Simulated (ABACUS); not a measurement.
# Energy of ErSb along an even scaling of the cell

System: ErSb (2 atoms in the cell).
Method: Kohn-Sham DFT of a periodic cell, PBE, PseudoDojo NC SR 0.4.1 PBE standard, lanthanides 3+ (f in core), spin-polarised (ABACUS 3.10.1).

The 7 runs differ only in the geometry, by an even scaling of the cell at fixed fractional positions. The structure derives from an entry of the Crystallography Open Database.

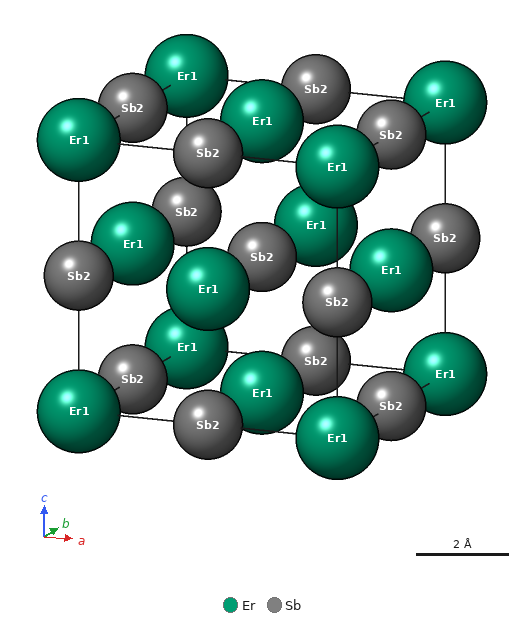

Figure 1. The structure of run 4 (spheres-only view of the cell 4 times as large as that of the calculation, set on its symmetry axes, seen slightly off an axis; atoms are numbered from 1 in the order of the input).

## The input of run 4
```
INPUT_PARAMETERS
suffix              ErSb
calculation         scf
basis_type          pw
pseudo_dir          ./
symmetry            1
dft_functional      pbe
ecutwfc             81
pseudo_rcut         10
nspin               2
nbands              17
ks_solver           dav
smearing_method     fd
smearing_sigma      0.00367493
scf_thr             1e-08
scf_nmax            100
mixing_type         broyden
mixing_beta         0.4
cal_force           1
cal_stress          1
kpar                4
```

## File STRU of run 4
```
ATOMIC_SPECIES
Er 167.2590 Er.upf
Sb 121.7600 Sb.upf

LATTICE_CONSTANT
1.8897261246

LATTICE_VECTORS
0.0000000000 3.0530000000 3.0530000000
3.0530000000 0.0000000000 3.0530000000
3.0530000000 3.0530000000 0.0000000000

ATOMIC_POSITIONS
Direct

Er
0.0
1
0.0000000000 0.0000000000 0.0000000000 1 1 1 mag 0

Sb
0.0
1
0.5000000000 0.5000000000 0.5000000000 1 1 1 mag 0
```

## File KPT of run 4
```
K_POINTS
0
Gamma
8 8 8 0 0 0
```

Command:
```bash
OMP_NUM_THREADS=1 mpirun -np 4 abacus > log
```

Run 3 differs from it as follows:
```diff
-0.0000000000 3.0530000000 3.0530000000
-3.0530000000 0.0000000000 3.0530000000
-3.0530000000 3.0530000000 0.0000000000
+0.0000000000 3.0325094497 3.0325094497
+3.0325094497 0.0000000000 3.0325094497
+3.0325094497 3.0325094497 0.0000000000
```

## Results, with one run withheld

| run | volume per atom (Å³) | free energy per atom, from the lowest run given (meV) | pressure (GPa) |
| --- | --- | --- | --- |
| 1 | 26.749 | 38.13 | 5.82 |
| 2 | 27.318 | 20.42 | 4.11 |
| 3 | 27.887 | ? | ? |
| 4 | 28.456 | 1.86 | 1.14 |
| 5 | 29.026 | 0.00 | −0.15 |
| 6 | 29.595 | 2.48 | −1.31 |
| 7 | 30.164 | 8.90 | −2.36 |

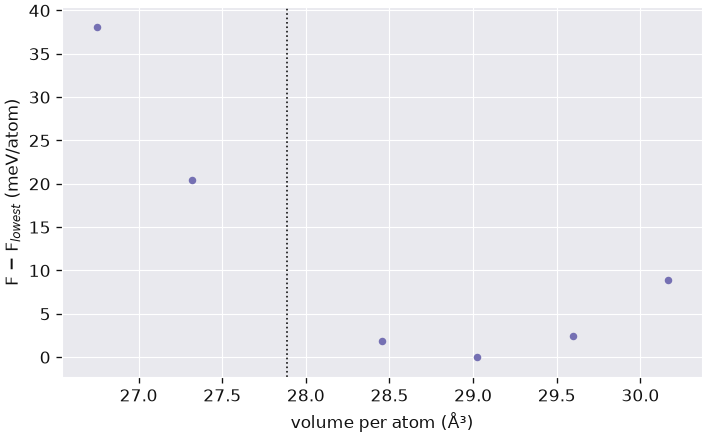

Figure 2. Free energy per atom of the runs given; the dotted line marks run 3.

Estimate the energy of run 3 from the others.

A cubic polynomial in V^(−2/3) (the Birch–Murnaghan form), fitted to the 6 runs given, misses them by under 0.01 meV per atom. With x = V^(−2/3) − 0.10716 Å⁻², it reads F = 1.5085 + 2631.7 x + 1.1333e+06 x² − 5.4645e+05 x³ (meV per atom). At run 3 it gives 8.51 meV per atom, and the run itself gives 8.51. The slope of the fit gives a pressure −dF/dV of 2.59 GPa there, and the run prints 2.55 GPa. The fit has its minimum at 28.976 Å³ per atom, where V d²F/dV² gives 62.7 GPa: the bulk modulus at this level, since symmetry fixes the shape and the positions.

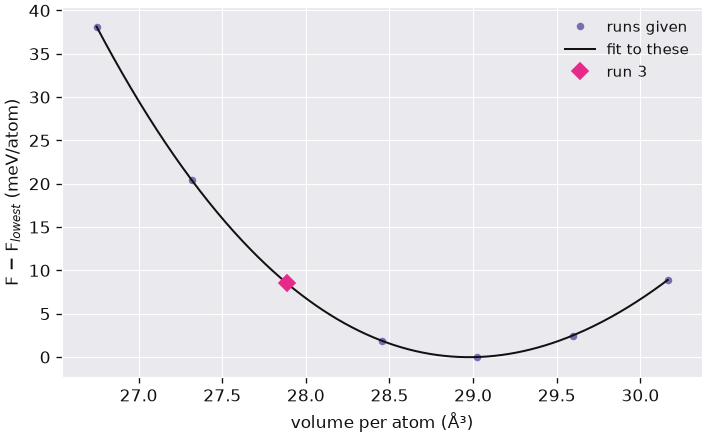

Figure 3. The fit and the withheld run.

## Some lines of the output (run 3)
```
[...]
 E_Fermi        0.8152715230         11.0923381297
 E_Fermi        0.8169841020         11.1156389620
 E_Fermi        0.8170691132         11.1167955998
 E_Fermi        0.8173100795         11.1200741145
 E_Fermi        0.8174495271         11.1219713961
 E_Fermi        0.8174356522         11.1217826188
 E_Fermi        0.8174224804         11.1216034065
 E_Fermi        0.8174251778         11.1216401065
 E_KS(sigma->0) -272.3605932563      -3705.6559789459
 E_Fermi        0.8174295864         11.1217000888
 final etot is -3705.6574603 eV
 EFERMI = 11.121700089 eV
 TOTAL-PRESSURE: 25.539991 KBAR
 !FINAL_ETOT_IS -3705.6574603023586860 eV
```

Notes: Points of doubt noted for this run: f electrons in core.

Time and hardware: 7 timed runs behind this (PBE equation of state; inputs of 2 atoms) took 22 to 24 s of wall time each (median 22 s), on 4 MPI ranks of Intel Xeon Platinum 8488C (Sapphire Rapids). The hosts were shared with other jobs, which can slow a run.
